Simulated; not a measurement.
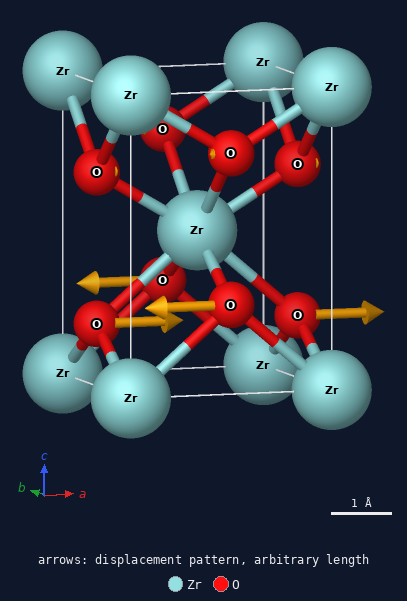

Normal modes of solid ZrO2 relaxed at 3 GPa, space group P4₂/nmc (No. 137), at the zone centre. The optical levels lie at 135 (×2), 139 (×2), 271, 317, 332, 438 (×2), 454 (×2), 594, 644 (×2), 654 cm⁻¹. One mode is drawn. The orange arrows give the relative displacements of the atoms. A ball-and-stick model of the cell of the calculation, seen slightly off an axis.

These are results of DFT PBEsol, scalar-relativistic, plane waves, PAW, not measurements. (plane-wave cutoff 420 eV; k-point mesh 6 × 6 × 6; occupations fixed; target pressure 3 GPa; no spin polarisation)

Frequencies are those without the non-analytic (LO–TO) term.

Which of these frequencies is the drawn mode's?

Answer. The level at 454 cm⁻¹. This is the E_g mode (doubly degenerate; one member of the set is drawn), optical level 7 of 10, counted from below, Raman-active by symmetry. The Zr atoms hardly move; atoms of one kind move against one another, with no net shift of their sublattice; the kinetic energy is shared as O 99 %, Zr 1 %.

Timing: the PBEsol phonon run behind this needed 68 s (wall time) on one thread of AMD EPYC 9R45 (Zen 5), with a peak memory of 1.3 GiB. Launch command: `dft run input.yaml --threads 1 --pin off --max-ram 3072MiB --backend cpu --events-out ev --progress --plain --runs-dir out`. The host was shared, and the program was a development build.
